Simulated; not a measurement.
## Run report: C$_{10}$N, geometry relaxation (part 2 of 2)

Continued. System: C$_{10}$N (slab, 11 atoms in the cell). Method: DFT PBE+D3(BJ), scalar-relativistic, plane waves, PAW, no spin polarisation; cutoff 420 eV, 12×12×1 k-mesh, Gaussian smearing of 0.1 eV. The structure derives from a Materials Project entry. The input holds or restrains some coordinates. It belongs to a series of runs on one base structure; here: N put at a top C site.

Geometry of the input (Å; fractional positions):
```
2.4655  0.0000  0.0000
-1.2328  2.1341  0.0000
0.0000  0.0000  32.5980
C  0.0833  0.1666  0.2608
C  0.4167  0.8334  0.2608
C  0.5833  0.1666  0.3650
C  0.9167  0.8334  0.3650
C  0.0833  0.1666  0.4693
C  0.4167  0.8334  0.4693
C  0.5833  0.1666  0.5736
C  0.9167  0.8334  0.5736
C  0.0833  0.1666  0.6779
C  0.4167  0.8334  0.6779
N  0.4167  0.8334  0.7233
```

```
WARN: The output density's exchange-correlation potential varies sharply where the density is thin. Do not read a vacuum level from v_tot or v_xc, or from such a field of the output density. On a cell that repeats whose density bears no net charge and no dipole along the vacuum's axis use v_es (v_loc + v_h of the components); under efield.dipole_correction with no amplitude use v_es + v_field, which holds any external_charges[].barrier, or the levels of the report's work_function block, which leave it out; under a non-zero efield.amplitude the vacuum is tilted and has no level; on a cell that repeats and bears such a dipole with no correction it is tilted too, and efield.dipole_correction with no amplitude gives each side of its ramp a level where efield: is served; in a cell that repeats whose density bears a net charge (total_charge, or a fill off its count) it is curved and has none; of a slab under crystal.periodic whose density bears no net charge use v_es, which has a level on each side, short of where the two are joined; of another it falls or rises all the way out and has none; of a slab beside external_charges read slab_vacuum_level instead, which it has where they leave it neutral. The grid or the basis barely resolves most such structure, and the values can differ between equally converged runs; as a rule a tighter scf.convergence.dr2_threshold does not remove it. Where the density itself ripples (under the LDA too) a higher basis.ecutwfc lessens it. The files hold the spikes' plane waves up to the density's cutoff. Files: v_tot_of_output_density and the like, and their columns of v_z.tsv (output.write_potential); v_xc_of_output_density and the like, and their columns of v_comp_z.tsv (output.write_potential_components). Measured: with its Gaussian average of σ = 0.25 Å subtracted twice, the exchange-correlation potential is over 0.1 eV at 66 of the grid points where the equally averaged density (valence and model cores) is under 1e-3 e/Å³, and 0.207 eV at the most among them, at an averaged density of 1.3e-6 e/Å³. The input density's (outcome.potential() and, of a run that writes arrays, v_tot and v_xc) is over 0.1 eV, so measured, at 1354 points of its own thin density, 0.188 eV at the most. See output.write_potential in the manual, Limitations
SCF converged after 7 iterations
Free energy (F): -2889.899973 eV
Harris-Foulkes:  -2889.899973 eV  (|F-HF|=1.34e-7)
Internal energy: -2889.892124 eV  (E = F + TS)
E sigma→0 (E₀):  -2889.896048 eV
Entropy (-TS):   -0.007849 eV (-0.714 meV/atom)
Fermi energy:    1.513972 eV
Dipole field:    D = -0.078198 V/Å  (p = -0.074125 e·Å, saw-weighted, corrected)
Work function:   Φ+ = 6.8239 eV   Φ− = 4.2748 eV
Levels:          The Fermi level and band energies are counted from a zero that moves with the ramp; work functions are not
--- Per-component energies (eV) ---
  E_band       = -346.238376
  E_kinetic    = 1033.687215
  E_local      = -40419.315316  (includes V_loc(G=0)·N_el)
  E_nonlocal   = 320.762489
  E_hartree    = 19736.094691
  E_xc         = -538.673391
  E_vxc        = -668.822425  (∫ρ·V_xc dr)
  E_paw        = -1118.936261  (= ΣΔE_a)
  E_vpaw       = -85.118900  (= ΣTr[D̂ρ^β])
  E_aug_tail   = 0.000154  (compensation charges beyond the density's cutoff)
  E_efield     = 0.002898  (sawtooth field / dipole correction)
  E_vefield    = 0.373450  (∫n·V_field dr)
  E_ewald      = 18098.052913
  E_disp       = -1.567515  (pairwise vdW)
  E_smearing   = -0.007849  (= −TS)
  E_closure    = 0.000000  (closes the sum)
  Σ components = -2889.899973   (vs F -2889.899973, Δ=0.00e0)
--- Forces (eV/Å), atoms counted from 1 ---
  atom   1  C      0.00000000     0.00183610    -0.00072667
  atom   2  C      0.00000000    -0.00007800     0.00192009
  atom   3  C      0.00000000     0.01035205    -0.01009025
  atom   4  C      0.00000000    -0.00646114     0.00784287
  atom   5  C      0.00000000     0.01521173     0.00030984
  atom   6  C      0.00000000    -0.01841660     0.00032329
  atom   7  C      0.00000000    -0.00979102     0.00131409
  atom   8  C      0.00000000     0.00684143     0.00148732
  atom   9  C      0.00000000    -0.00978039    -0.01734178
  atom  10  C      0.00000000     0.01003881     0.02699710
  atom  11  N      0.00000000     0.00023491    -0.01209374
  max |Σ_I F_I| component: 5.78e-5 eV/Å
--- Band table (eV; the first three rows and the last of 43) ---
  k-point 0: bands = ["-20.5513", "-18.2870", "-18.1026", "-18.0129", "-17.9083", "-14.2036", "-6.9944", "-6.6248", "-6.1310", "-5.6962", "-5.3073", "-2.2763", "-2.2752", "-1.7668", "-1.7642", "-1.5539", "-1.5353", "-1.5237", "-1.5130", "-1.5046", "-1.5019", "0.7848", "3.1867", "3.1903", "5.0836", "6.2380", "6.6604", "7.6908", "7.9965", "8.5979", "8.9424", "8.9553", "9.3426", "9.6063"]
  k-point 1: bands = ["-20.3873", "-18.1223", "-17.9377", "-17.8490", "-17.7453", "-14.0698", "-6.7989", "-6.4324", "-5.9499", "-5.5235", "-5.1215", "-3.0681", "-2.6105", "-2.4163", "-2.1891", "-2.1668", "-2.1510", "-2.1068", "-1.8936", "-1.8639", "-1.8436", "0.8733", "2.8591", "3.1195", "5.3047", "6.4444", "6.8783", "7.8904", "8.2029", "8.7777", "9.0101", "9.5350", "9.5372", "9.6983"]
  k-point 2: bands = ["-19.8999", "-17.6302", "-17.4447", "-17.3588", "-17.2577", "-13.6848", "-6.2224", "-5.8647", "-5.4239", "-5.0379", "-4.8538", "-4.5604", "-4.0569", "-3.8348", "-3.8105", "-3.7829", "-3.3916", "-2.9028", "-2.6891", "-2.6601", "-2.6378", "0.6583", "2.2354", "2.9085", "5.9672", "7.0542", "7.5289", "8.4144", "8.7282", "8.9299", "9.4413", "9.6179", "9.8095", "9.8345"]
  k-point 42: bands = ["-16.5647", "-13.9940", "-13.7981", "-13.7340", "-13.6540", "-12.1135", "-9.4328", "-9.2641", "-9.0691", "-9.0265", "-8.9659", "-8.2478", "-7.6944", "-7.4857", "-7.4543", "-7.4091", "-3.0652", "-2.3908", "-1.8053", "-1.5083", "-1.1001", "-0.7051", "0.0333", "2.1713", "3.9257", "4.0790", "4.3329", "4.7143", "10.0369", "10.9001", "11.2953", "11.8265", "12.3742", "12.6572"]
--- Relaxed structure (13 steps of the walk, 13 accepted, 0 SCFs on fresh bases) ---
  F+E_penalty+E_count = -2889.89997287 eV   max|allowed force component| = 2.700e-2 eV/Å
  atoms:
    - { symbol: C, position: [0.08331017959999999, 0.16662035919999998, 0.2607524494] }
    - { symbol: C, position: [0.41668982039999997, 0.8333796407999999, 0.2607524494] }
    - { symbol: C, position: [0.5833101796, 0.16662035919999998, 0.3650391026] }
    - { symbol: C, position: [0.9166898204, 0.8333796407999999, 0.3650391026] }
    - { symbol: C, position: [0.013513480319635708, 0.027026960639271416, 0.4685002702936774] }
    - { symbol: C, position: [0.34696793517753344, 0.6939358703550669, 0.46850321206431383] }
    - { symbol: C, position: [0.7000558641174046, 0.4001117282348092, 0.5716859773786191] }
    - { symbol: C, position: [1.0333933506812671, 1.066786701362534, 0.5718284937184575] }
    - { symbol: C, position: [0.02911002262643077, 0.05822004525286154, 0.6650130676823542] }
    - { symbol: C, position: [0.3624272403159518, 0.7248544806319036, 0.6748516467695121] }
    - { symbol: N, position: [0.3624620917478367, 0.7249241834956734, 0.7194894640217864] }
```

Trajectory as extended XYZ (Å, eV, eV/Å), 13 frames, from step=1 to step=13:
```
11
Lattice="2.4655 0.0000 0.0000 -1.2328 2.1341 0.0000 0.0000 0.0000 32.5980" Properties=species:S:1:pos:R:3:forces:R:3 step=1 energy=-2889.39094
C     0.0000    0.3556    8.5000    0.0000   0.0133   0.0000
C     0.0000    1.7786    8.5000    0.0000  -0.0133   0.0000
C     1.2328    0.3556   11.8995    0.0000   0.0022   0.0019
C     1.2328    1.7786   11.8995    0.0000  -0.0022   0.0019
C     0.0000    0.3556   15.2990    0.0000   0.0607  -0.0010
C     0.0000    1.7786   15.2990    0.0000  -0.0607  -0.0008
C     1.2328    0.3556   18.6985    0.0000   0.0281   0.0151
C     1.2328    1.7786   18.6985    0.0000  -0.0231   0.0223
C     0.0000    0.3556   22.0980    0.0000  -0.0022  -2.8204
C     0.0000    1.7786   22.0980    0.0000   0.0016   0.9277
N     0.0000    1.7786   23.5780    0.0000  -0.0044   1.8539
11
Lattice="2.4655 0.0000 0.0000 -1.2328 2.1341 0.0000 0.0000 0.0000 32.5980" Properties=species:S:1:pos:R:3:forces:R:3 step=2 energy=-2889.56703
C     0.0000    0.3556    8.5000    0.0000  -0.0003  -0.0003
C     0.0000    1.7786    8.5000    0.0000   0.0003  -0.0003
C     1.2328    0.3556   11.8995    0.0000   0.0037   0.0021
C     1.2328    1.7786   11.8995    0.0000  -0.0037   0.0021
C     0.0000    0.3560   15.2902    0.0000   0.0120   0.0223
C     0.0000    1.7784   15.2902    0.0000  -0.0123   0.0224
C     1.2328    0.3809   18.8857    0.0000   0.0129  -0.0953
C     1.2328    1.8036   18.8860    0.0000   0.0040  -0.0664
C     0.0000    0.3388   21.9189    0.0000  -0.0064  -2.1555
C     0.0000    1.7618   21.9846    0.0000  -0.0002   1.3308
N     0.0000    1.7615   23.4827    0.0000  -0.0100   0.9422
11
Lattice="2.4655 0.0000 0.0000 -1.2328 2.1341 0.0000 0.0000 0.0000 32.5980" Properties=species:S:1:pos:R:3:forces:R:3 step=3 energy=-2889.83300
C     0.0000    0.3556    8.5000    0.0000   0.0081   0.0008
C     0.0000    1.7786    8.5000    0.0000  -0.0081   0.0008
C     1.2328    0.3556   11.8995    0.0000   0.0017   0.0156
C     1.2328    1.7786   11.8995    0.0000  -0.0017   0.0158
C     0.0000    0.3558   15.4152    0.0000  -0.0317  -0.0149
C     0.0000    1.7772   15.4152    0.0000   0.0295  -0.0155
C     1.2328    0.4844   18.8105    0.0000  -0.0063  -0.0838
C     1.2328    1.9068   18.8127    0.0000   0.0252  -0.0159
C     0.0000    0.2706   21.7406    0.0000  -0.0293  -0.4715
C     0.0000    1.6936   21.9787    0.0000   0.0058   1.2147
N     0.0000    1.6923   23.5133    0.0000   0.0067  -0.6458
11
Lattice="2.4655 0.0000 0.0000 -1.2328 2.1341 0.0000 0.0000 0.0000 32.5980" Properties=species:S:1:pos:R:3:forces:R:3 step=4 energy=-2889.83975
C     0.0000    0.3556    8.5000    0.0000   0.0130   0.0008
C     0.0000    1.7786    8.5000    0.0000  -0.0128   0.0010
C     1.2328    0.3556   11.8995    0.0000   0.0015   0.0144
C     1.2328    1.7786   11.8995    0.0000  -0.0011   0.0157
C     0.0000    0.3375   15.4089    0.0000   0.0287   0.0297
C     0.0000    1.7600   15.4121    0.0000  -0.0302  -0.0732
C     1.2328    0.5361   18.7192    0.0000   0.0066   1.2288
C     1.2328    1.9588   18.8002    0.0000   0.0159  -1.2288
C     0.0000    0.2462   21.7468    0.0000  -0.0157  -0.2493
C     0.0000    1.6698   22.0417    0.0000  -0.0130   0.4098
N     0.0000    1.6699   23.5153    0.0000   0.0071  -0.1485
11
Lattice="2.4655 0.0000 0.0000 -1.2328 2.1341 0.0000 0.0000 0.0000 32.5980" Properties=species:S:1:pos:R:3:forces:R:3 step=5 energy=-2889.88884
C     0.0000    0.3556    8.5000    0.0000   0.0085   0.0011
C     0.0000    1.7786    8.5000    0.0000  -0.0084   0.0014
C     1.2328    0.3556   11.8995    0.0000   0.0010  -0.0037
C     1.2328    1.7786   11.8995    0.0000  -0.0006  -0.0023
C     0.0000    0.3377   15.2777    0.0000  -0.0277   0.0243
C     0.0000    1.7595   15.2782    0.0000   0.0247   0.0065
C     1.2328    0.5991   18.7525    0.0000  -0.0002   0.2020
C     1.2328    2.0217   18.7718    0.0000   0.0129  -0.2442
C     0.0000    0.2035   21.7411    0.0000  -0.0055   0.1891
C     0.0000    1.6271   22.0659    0.0000  -0.0100   0.2259
N     0.0000    1.6286   23.5393    0.0000   0.0053  -0.3988
11
Lattice="2.4655 0.0000 0.0000 -1.2328 2.1341 0.0000 0.0000 0.0000 32.5980" Properties=species:S:1:pos:R:3:forces:R:3 step=6 energy=-2889.89369
C     0.0000    0.3556    8.5000    0.0000   0.0153   0.0006
C     0.0000    1.7786    8.5000    0.0000  -0.0151   0.0008
C     1.2328    0.3556   11.8995    0.0000   0.0008  -0.0038
C     1.2328    1.7786   11.8995    0.0000  -0.0003  -0.0024
C     0.0000    0.3303   15.2750    0.0000  -0.0147   0.0104
C     0.0000    1.7524   15.2750    0.0000   0.0112   0.0049
C     1.2328    0.5969   18.6888    0.0000   0.0103   0.0988
C     1.2328    2.0195   18.6977    0.0000  -0.0009  -0.0865
C     0.0000    0.2087   21.8078    0.0000   0.0007   0.0683
C     0.0000    1.6322   22.1275    0.0000  -0.0084   0.1573
N     0.0000    1.6348   23.5946    0.0000   0.0011  -0.2490
11
Lattice="2.4655 0.0000 0.0000 -1.2328 2.1341 0.0000 0.0000 0.0000 32.5980" Properties=species:S:1:pos:R:3:forces:R:3 step=7 energy=-2889.89682
C     0.0000    0.3556    8.5000    0.0000   0.0111   0.0002
C     0.0000    1.7786    8.5000    0.0000  -0.0108   0.0007
C     1.2328    0.3556   11.8995    0.0000   0.0019  -0.0015
C     1.2328    1.7786   11.8995    0.0000  -0.0011   0.0011
C     0.0000    0.3130   15.2882    0.0000   0.0146   0.0050
C     0.0000    1.7357   15.2881    0.0000  -0.0193   0.0072
C     1.2328    0.6429   18.7104    0.0000  -0.0118  -0.0279
C     1.2328    2.0652   18.7129    0.0000   0.0207   0.0212
C     0.0000    0.1871   21.7708    0.0000  -0.0093  -0.0576
C     0.0000    1.6104   22.0887    0.0000   0.0042   0.0421
N     0.0000    1.6140   23.5439    0.0000  -0.0001   0.0094
11
Lattice="2.4655 0.0000 0.0000 -1.2328 2.1341 0.0000 0.0000 0.0000 32.5980" Properties=species:S:1:pos:R:3:forces:R:3 step=8 energy=-2889.89762
C     0.0000    0.3556    8.5000    0.0000   0.0103   0.0002
C     0.0000    1.7786    8.5000    0.0000  -0.0099   0.0009
C     1.2328    0.3556   11.8995    0.0000   0.0022  -0.0009
C     1.2328    1.7786   11.8995    0.0000  -0.0011   0.0031
C     0.0000    0.2893   15.2961    0.0000  -0.0220   0.0025
C     0.0000    1.7113   15.2959    0.0000   0.0164   0.0045
C     1.2328    0.6771   18.7054    0.0000   0.0220  -0.0031
C     1.2328    2.1001   18.7098    0.0000  -0.0140  -0.0041
C     0.0000    0.1756   21.7493    0.0000   0.0170   0.0061
C     0.0000    1.5995   22.0728    0.0000  -0.0205  -0.0051
N     0.0000    1.6032   23.5264    0.0000  -0.0005  -0.0040
11
Lattice="2.4655 0.0000 0.0000 -1.2328 2.1341 0.0000 0.0000 0.0000 32.5980" Properties=species:S:1:pos:R:3:forces:R:3 step=9 energy=-2889.89863
C     0.0000    0.3556    8.5000    0.0000   0.0074  -0.0001
C     0.0000    1.7786    8.5000    0.0000  -0.0066   0.0012
C     1.2328    0.3556   11.8995    0.0000   0.0043  -0.0001
C     1.2328    1.7786   11.8995    0.0000  -0.0024   0.0077
C     0.0000    0.2245   15.3115    0.0000  -0.0533  -0.0044
C     0.0000    1.6460   15.3114    0.0000   0.0468  -0.0031
C     1.2328    0.7637   18.6836    0.0000   0.0420  -0.0048
C     1.2328    2.1872   18.6884    0.0000  -0.0372   0.0005
C     0.0000    0.1488   21.7064    0.0000   0.0399   0.0408
C     0.0000    1.5729   22.0338    0.0000  -0.0377  -0.0553
N     0.0000    1.5770   23.4848    0.0000  -0.0033   0.0174
11
Lattice="2.4655 0.0000 0.0000 -1.2328 2.1341 0.0000 0.0000 0.0000 32.5980" Properties=species:S:1:pos:R:3:forces:R:3 step=10 energy=-2889.89923
C     0.0000    0.3556    8.5000    0.0000   0.0039  -0.0005
C     0.0000    1.7786    8.5000    0.0000  -0.0025   0.0016
C     1.2328    0.3556   11.8995    0.0000   0.0076  -0.0054
C     1.2328    1.7786   11.8995    0.0000  -0.0045   0.0083
C     0.0000    0.1295   15.2914    0.0000  -0.0744  -0.0037
C     0.0000    1.5510   15.2913    0.0000   0.0706  -0.0012
C     1.2328    0.8693   18.6519    0.0000   0.0492   0.0221
C     1.2328    2.2931   18.6585    0.0000  -0.0508  -0.0246
C     0.0000    0.1212   21.6710    0.0000   0.0529   0.0557
C     0.0000    1.5453   22.0008    0.0000  -0.0448  -0.0978
N     0.0000    1.5493   23.4496    0.0000  -0.0074   0.0454
11
Lattice="2.4655 0.0000 0.0000 -1.2328 2.1341 0.0000 0.0000 0.0000 32.5980" Properties=species:S:1:pos:R:3:forces:R:3 step=11 energy=-2889.89965
C     0.0000    0.3556    8.5000    0.0000   0.0029  -0.0006
C     0.0000    1.7786    8.5000    0.0000  -0.0014   0.0016
C     1.2328    0.3556   11.8995    0.0000   0.0086  -0.0065
C     1.2328    1.7786   11.8995    0.0000  -0.0053   0.0082
C     0.0000    0.1085   15.2886    0.0000  -0.0374  -0.0025
C     0.0000    1.5307   15.2887    0.0000   0.0342  -0.0036
C     1.2328    0.8735   18.6414    0.0000   0.0155   0.0110
C     1.2328    2.2967   18.6468    0.0000  -0.0178  -0.0079
C     0.0000    0.1207   21.6728    0.0000   0.0221   0.0233
C     0.0000    1.5441   21.9989    0.0000  -0.0158  -0.0510
N     0.0000    1.5470   23.4499    0.0000  -0.0056   0.0278
11
Lattice="2.4655 0.0000 0.0000 -1.2328 2.1341 0.0000 0.0000 0.0000 32.5980" Properties=species:S:1:pos:R:3:forces:R:3 step=12 energy=-2889.89977
C     0.0000    0.3556    8.5000    0.0000   0.0010  -0.0007
C     0.0000    1.7786    8.5000    0.0000   0.0007   0.0019
C     1.2328    0.3556   11.8995    0.0000   0.0098  -0.0107
C     1.2328    1.7786   11.8995    0.0000  -0.0059   0.0071
C     0.0000    0.0718   15.2685    0.0000   0.0198   0.0037
C     0.0000    1.4951   15.2686    0.0000  -0.0233   0.0046
C     1.2328    0.8626   18.6523    0.0000  -0.0165  -0.0220
C     1.2328    2.2853   18.6564    0.0000   0.0138   0.0097
C     0.0000    0.1227   21.6696    0.0000  -0.0157  -0.0034
C     0.0000    1.5452   21.9908    0.0000   0.0175   0.0399
N     0.0000    1.5459   23.4467    0.0000  -0.0013  -0.0299
11
Lattice="2.4655 0.0000 0.0000 -1.2328 2.1341 0.0000 0.0000 0.0000 32.5980" Properties=species:S:1:pos:R:3:forces:R:3 step=13 energy=-2889.89997
C     0.0000    0.3556    8.5000    0.0000   0.0018  -0.0007
C     0.0000    1.7786    8.5000    0.0000  -0.0001   0.0019
C     1.2328    0.3556   11.8995    0.0000   0.0104  -0.0101
C     1.2328    1.7786   11.8995    0.0000  -0.0065   0.0078
C     0.0000    0.0577   15.2722    0.0000   0.0152   0.0003
C     0.0000    1.4810   15.2723    0.0000  -0.0184   0.0003
C     1.2328    0.8539   18.6358    0.0000  -0.0098   0.0013
C     1.2328    2.2767   18.6404    0.0000   0.0068   0.0015
C     0.0000    0.1242   21.6781    0.0000  -0.0098  -0.0173
C     0.0000    1.5469   21.9988    0.0000   0.0100   0.0270
N     0.0000    1.5471   23.4539    0.0000   0.0002  -0.0121
```

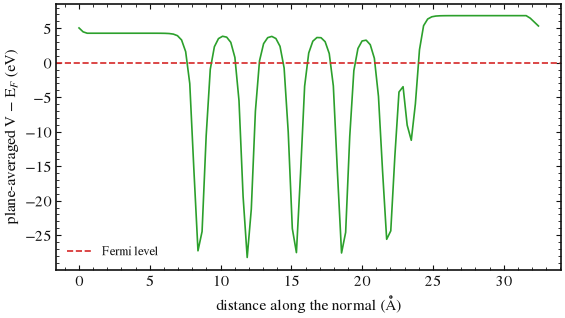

**Figure 1.** Plane average of the electrostatic potential energy of an electron across the cell, from the Fermi level. The vacuum level lies 6.82 eV above the Fermi level on the upper side and 4.27 eV on the lower.

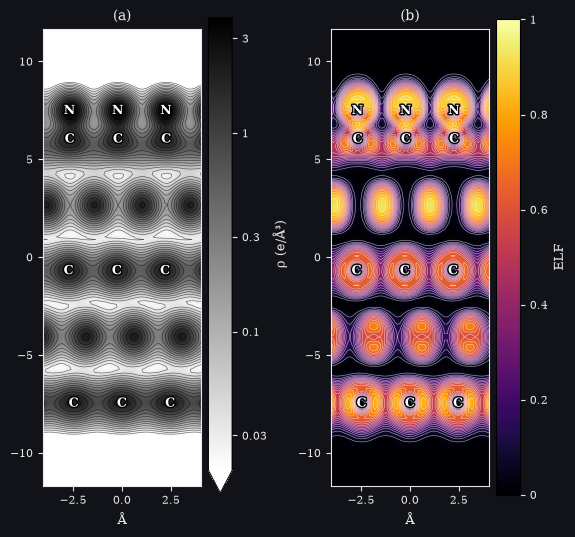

**Figure 2.** (a) valence pseudo-density; (b) electron localisation function on the (11̄0) plane of the calculation cell, a cut from vacuum to vacuum. Atoms in the plane: C and N. The density dies away to nearly zero in the vacuum. In a PAW calculation such maps are meaningful between the atoms, not at the nuclei.

Results in brief:

| quantity | value |
| --- | --- |
| outcome | converged under the restraints of the input |
| electrons treated | 45 |
| free energy | −2889.9000 eV |
| work function, top face | 6.82 eV |
| work function, bottom face | 4.27 eV |
| Fermi energy | 1.514 eV |
| gap on the k-point mesh | none (metallic) |
| final volume | 171.52 Å³ |
| work function (upper face) | 6.82 eV |
| largest force (length of the vector) at the end, held atoms and coordinates included | 0.029 eV/Å |
| wall time | 4.3 min |
| peak memory | 0.6 GiB |

Notes:

The program warns: the exchange-correlation potential is rough where the density is thin. The cell holds an odd number of electrons but the run has no spin polarisation.

Hardware: one thread of Intel Xeon Platinum 8488C (Sapphire Rapids). The host was shared, and the program was a development build.
